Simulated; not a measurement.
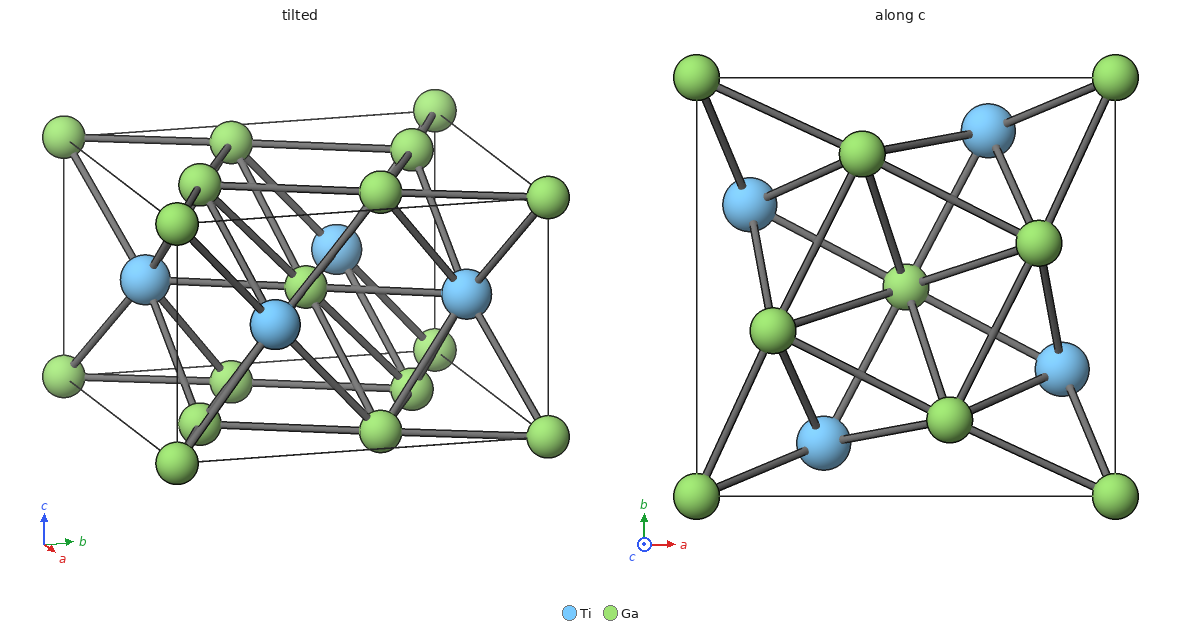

We look at a ball-and-stick model of the crystal slightly off an axis and along the c axis. The frame is the simulation cell; atoms at its boundary are shown with their periodic copies.

Full input:
```yaml
crystal:
  lattice:
    - [6.3004127321, 0.0, 0.0]
    - [0.0, 6.3004127321, 0.0]
    - [0.0, 0.0, 3.9981268773]
  atoms:
    - { symbol: Ti, position: [0.3034301368, 0.1270169261, 0.5] }
    - { symbol: Ti, position: [0.8729830739, 0.3034301368, 0.5] }
    - { symbol: Ti, position: [0.6965698632, 0.8729830739, 0.5] }
    - { symbol: Ti, position: [0.1270169261, 0.6965698632, 0.5] }
    - { symbol: Ga, position: [0.0, 0.0, 0.0] }
    - { symbol: Ga, position: [0.5, 0.5, 0.5] }
    - { symbol: Ga, position: [0.182540323, 0.395574419, 0.0] }
    - { symbol: Ga, position: [0.604425581, 0.182540323, 0.0] }
    - { symbol: Ga, position: [0.817459677, 0.604425581, 0.0] }
    - { symbol: Ga, position: [0.395574419, 0.817459677, 0.0] }
basis:
  ecutwfc: 420
kpoints:
  mp_grid: { grid: [6, 6, 10] }
  band_path:
    path:
      - [[0.0, 0.0, 0.0], [0.0, 0.5, 0.0], [0.5, 0.5, 0.0], [0.0, 0.0, 0.0], [0.0, 0.0, 0.5], [0.0, 0.5, 0.5], [0.5, 0.5, 0.5], [0.0, 0.0, 0.5]]
      - [[0.0, 0.5, 0.0], [0.0, 0.5, 0.5]]
      - [[0.5, 0.5, 0.0], [0.5, 0.5, 0.5]]
    npoints: 14
hamiltonian:
  xc: pbe
scf:
  occupations: { method: gaussian, width: 0.1 }
  n_extra_bands: 25
output:
  forces: true
  stress: true
  eigenvalues: true
  populations: true
  dos: { projected: true, de: 0.02, nscf_kmesh: { grid: [8, 8, 12] } }
  bader: true
  write_density: true
  write_potential: true
  elf: true
  volumetric_format: npy
```
Run as:
```sh
dft run input.yaml --threads 1 --pin off --max-ram 2560MiB --backend cpu --events-out ev --progress --plain --runs-dir out
```

Results below were computed with DFT PBE, scalar-relativistic, plane waves, PAW; the settings were an energy cutoff of 420 eV, a 6×6×10 sampling of the Brillouin zone, Gaussian smearing of 0.1 eV, no spin polarisation.

Question: What is the electronic character?

Answer: No gap: in this calculation bands cross the Fermi level.

Question: What is the pressure at this volume?

Answer: The computed pressure is 0.0 GPa, close to zero.

Starting structure: a structure as deposited in the Crystallography Open Database. Earlier steps of the study may have refined or changed the cell and positions. An electronic-structure calculation with the program was run on it.

Timing: the PBE single point behind this (10 atoms in its input) took 2.7 min of wall time on one thread of Intel Xeon 6975P-C (Granite Rapids), with a peak memory of 1.3 GiB. The host was shared with other jobs. The program was a development build.
